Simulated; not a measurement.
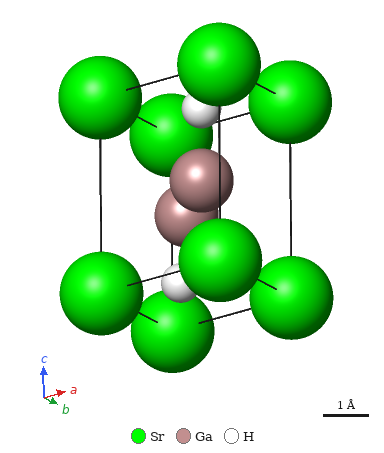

An orthographic spheres-only view of the structure, from a general direction. The unit cell is drawn as a box.

SrGa₂H₂, a = 4.23 Å, b = 4.34 Å, c = 4.49 Å, α = 88.78°, β = 90.60°, γ = 119.72°.

Results below were computed with DFT PBEsol, scalar-relativistic, plane waves, PAW; the settings were plane waves up to 420 eV, k-points on an 8×8×8 grid, Gaussian smearing of 0.1 eV, no spin polarisation.

**What does the calculation say: metal or gapped?**

No gap: in this calculation bands cross the Fermi level.

**How far is the cell from zero pressure?**

The computed pressure is 4.9 GPa (compressed: it would expand). The stress isn't hydrostatic: its largest component is 8.4 GPa in size.

It derives from a structure as deposited in the Crystallography Open Database. The cell was then strained or its atoms displaced on purpose. It went into a calculation with the program.

At this level of theory the cell isn't at rest (compressed, at 5 GPa and forces up to 1.7 eV/Å), so its distances can differ from those at equilibrium, the more so the softer the solid.

Cost: the PBEsol single point behind this (5 atoms in its input) took 48 s (wall time) on one thread (processor not recorded). The program was a development build.
